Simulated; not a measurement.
Given this structure:

```xyz
36
Lattice="-4.6953 -2.7108 5.0180 4.6953 -2.7108 5.0180 0.0000 5.4217 5.0180" Properties=species:S:1:pos:R:3 pbc="T T T"
Al    0.0000   -1.8072    7.4290
Al   -1.5610    0.9072    7.5288
Al    3.1312   -1.8125    7.5288
Al   -3.1312   -1.8125    7.5288
Al    1.5610    0.9072    7.5288
Al    1.5702    0.9054   12.5468
Al    0.0000    3.6144    7.5357
Al    0.0000   -1.8072   12.5406
Al   -1.5702    0.9054   12.5468
Al   -1.5897   -0.8894   10.0580
Al   -3.1321    1.8061   10.0329
Al    1.5897   -0.8894   10.0580
Al    0.0000    1.8095    5.0149
Al    0.0000    1.7936   10.0314
Al    0.0000   -3.6428   10.0580
Al   -1.5769   -0.8968    5.0134
Al    3.1321    1.8061   10.0329
Al    1.5769   -0.8968    5.0134
O     0.0000   -1.8072    9.3620
N    -1.5653    0.8962    9.4383
N    -1.5714    0.9075    4.4202
N     1.5714    0.9075    4.4202
N     1.5653    0.8962    9.4383
N    -3.1367   -1.8037    4.4202
N     0.0000   -1.8072    4.4386
N     0.0000    3.6144    4.4195
N     3.1367   -1.8037    4.4202
N    -1.5706   -0.9005    6.9275
N    -3.1270    1.8091    6.9379
N     1.5706   -0.9005    6.9275
N     0.0000    1.8035    1.9199
N     0.0000    1.8084    6.9293
N     0.0000   -3.6208    6.9275
N    -1.5641   -0.9042    1.9112
N     3.1270    1.8091    6.9379
N     1.5641   -0.9042    1.9112
```

### What does this file describe?

The material is Al₁₈N₁₇O. It takes space group R3m (No. 160) on a rhombohedral (trigonal R) lattice. With Z = 1, the cell contains 18 Al, 17 N, 1 O. About every O there are four Al in a tetrahedral arrangement at 1.93 to 1.96 Å. About every N there are four Al in a tetrahedral arrangement at 1.88 to 1.92 Å. By contacts within bonding range, the coordination numbers are Al 4. The bonds build a three-dimensional framework.

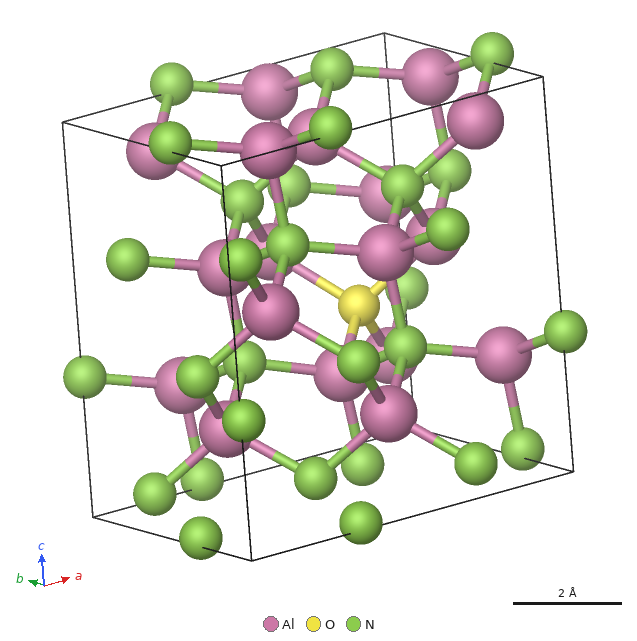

Ball-and-stick drawing of the structure, looking slightly off an axis. The simulation cell is drawn as a box. Colours: aluminium pink, nitrogen green, oxygen yellow.

The structure comes from a structure listed in the Materials Project, repeated into a supercell with a point defect put in. The atoms were relaxed in a fixed cell with the program, DFT PBE, scalar-relativistic, plane waves, PAW.

The PBE relaxation behind this (36 atoms in its input) took 25 s of wall time on 8 threads of Arm Neoverse V2, with a peak memory of 1.1 GiB. Launch command: `dft run input.yaml --threads 8 --pin off --max-ram 16384MiB --backend cpu --events-out ev --progress --plain --runs-dir out`. The host was shared with other jobs. The program was a development build.
